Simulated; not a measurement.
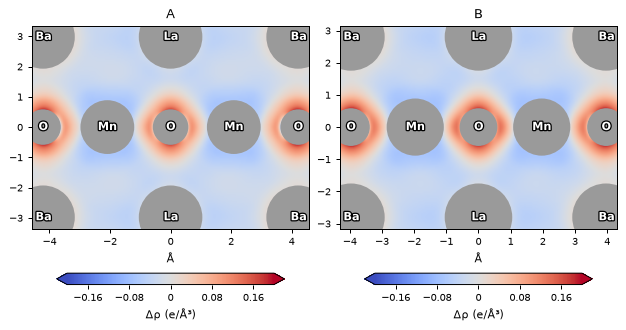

BaLaMn₂O₆: deformation density on the (11̄0) plane of the conventional cell at two volumes, with the same fractional coordinates and one colour scale. Grey discs cover the cores.

Space group P4/mmm; spin-polarised. Effective Hubbard U: 3.9 eV on Mn d. The cell comes from a database of computed structures, not from a measurement.

Computed with DFT PBE+U, scalar-relativistic, plane waves, PAW.

How do the two volumes compare, and how does the bonding charge respond?

A is the larger cell: A has 120 % of the volume of B.
- From B to A, Ba–O goes from 2.80 to 2.98 Å, and Δρ at its midpoint from +0.004 to +0.001 e/Å³.
- The pressure is −1 GPa in B and −17 GPa in A.
- Bader charges in B: Ba +1.53, La +2.12, Mn +1.80 and O −1.25 to −1.18 e; in A: Ba +1.57, La +2.15, Mn +1.73 and O −1.23 to −1.16 e.
- The rearranged charge is 0.24 e an atom in B and 0.25 e in A.
- The net moment is 7.00 μB a cell in B and 7.00 μB in A.

Run times: 90 s (base cell) and 84 s (scaled cell), on 2 threads of Arm Neoverse V1 (shared host).
